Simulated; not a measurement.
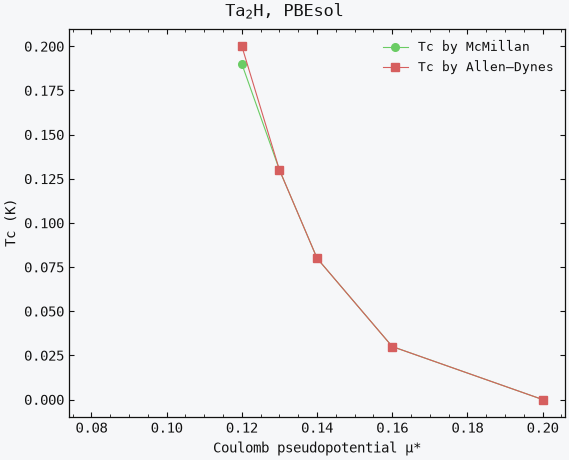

The figure shows the Tc by McMillan and Tc by Allen–Dynes against Coulomb pseudopotential μ* for Ta₂H, space group C222 (No. 21).

Cell as given: a = 2.908 Å, b = 2.908 Å, c = 4.755 Å, α = 90.00°, β = 90.00°, γ = 108.98°; 3 atoms.

Calculation: plane-wave density functional theory, PAW datasets, Methfessel-Paxton smearing 0.2 eV: electron-phonon coupling from a displaced supercell and closed forms of the transition temperature against the Coulomb pseudopotential; spin fluctuations left out. Level: PBEsol, no spin polarisation.

PAW set soft_2; wave cutoff 420 eV; k mesh 12×12×8; supercell (2, 2, 2); fine mesh 24×24×16.

The points at Coulomb pseudopotential μ* 0.08 and 0.10 are left out of the plot. What values does the calculation give there?

```json
{"Coulomb pseudopotential μ*": "0.08", "Tc by McMillan (K)": "0.69", "Tc by Allen–Dynes (K)": "0.70"}
{"Coulomb pseudopotential μ*": "0.10", "Tc by McMillan (K)": "0.39", "Tc by Allen–Dynes (K)": "0.40"}
```

Note: no spin-orbit coupling, which matters for these elements; not converged in the fine mesh; small supercell, couplings not converged in it.

The PBEsol phonon run behind this took 5.2 min on 8 threads of Arm Neoverse V1, with a peak memory of 4.2 GiB. Launch command: `dft run input.yaml --threads 8 --pin off --max-ram 15360MiB --backend cpu --events-out ev --progress --plain --runs-dir out`. The host was shared, so the time is rough. The program was a development build.
